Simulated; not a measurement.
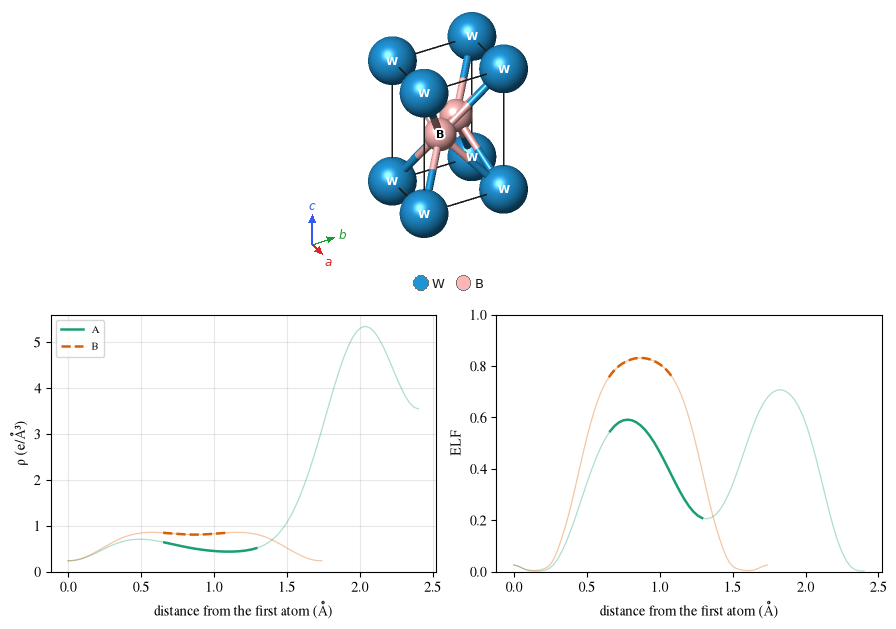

B₂W. Valence electron density and ELF along straight lines between neighbouring atoms. Thin, pale parts lie inside the atomic spheres. The structure is drawn too.

Space group P6/mmm.

These are results of DFT PBEsol, scalar-relativistic, plane waves, PAW, not measurements.

Core electrons are frozen (PAW), and the valence fields are smoothed inside the atomic spheres.

### Which curve belongs to which contact (B–B and B–W)? The first atom named is at distance zero.

Curve A: B–W (2.40 Å): ρ at the midpoint is about 0.45 e/Å³; the ELF peaks at about 0.60 in the valence shell of B, 0.8 Å from its nucleus, and is about 0.25 at the midpoint (no localised pair shows between them). Curve B: B–B (1.74 Å): the density is about 0.81 e/Å³ at the midpoint; the ELF peaks at about 0.85 between the atoms.

The PBEsol cell relaxation behind this (3 atoms in its input) took 71 s on one thread of Arm Neoverse V1, with a peak memory of 0.4 GiB. The host was shared with other jobs. The program was a development build.
